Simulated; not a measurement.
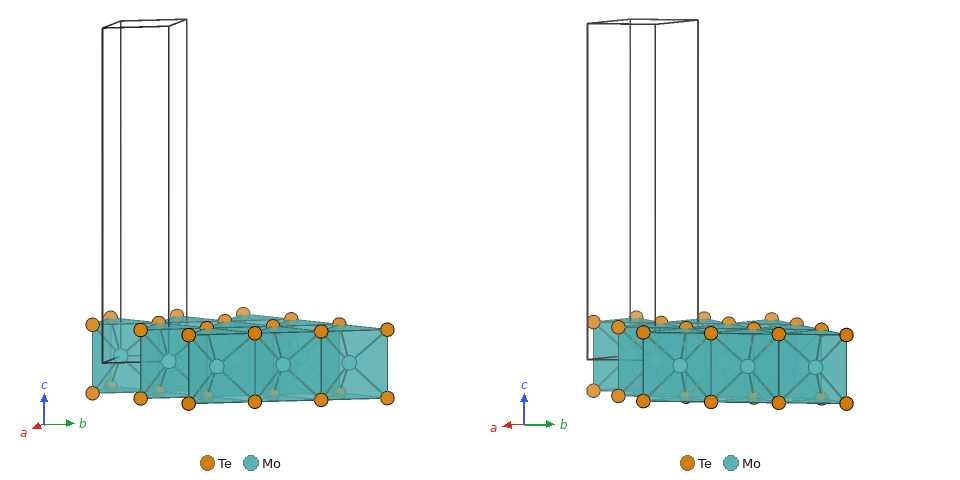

Polyhedra are drawn about Mo (bonds: Mo–Te below 3.1 Å); other atoms are plain spheres. Two views of the same piece.

System Te2Mo (space group P-6m2, No. 187); source of the atomic positions: the input geometry of an electronic-structure calculation (not necessarily at equilibrium).

What figure surrounds each Mo atom, and what does it share with the other drawn polyhedra?

Mo: MoTe6 trigonal prism, sharing edges with six neighbours.

How do these polyhedra hang together as a whole?

They form layers of edge-sharing trigonal prisms parallel to (001).

How far apart are the centres of linked polyhedra?

Centre to centre across a shared edge: 3.56 Å.

Time and hardware: a run of the r2SCAN single point behind this needed 19 s of wall time on one thread of Intel Xeon 6975P-C (Granite Rapids). Shared host; development build.
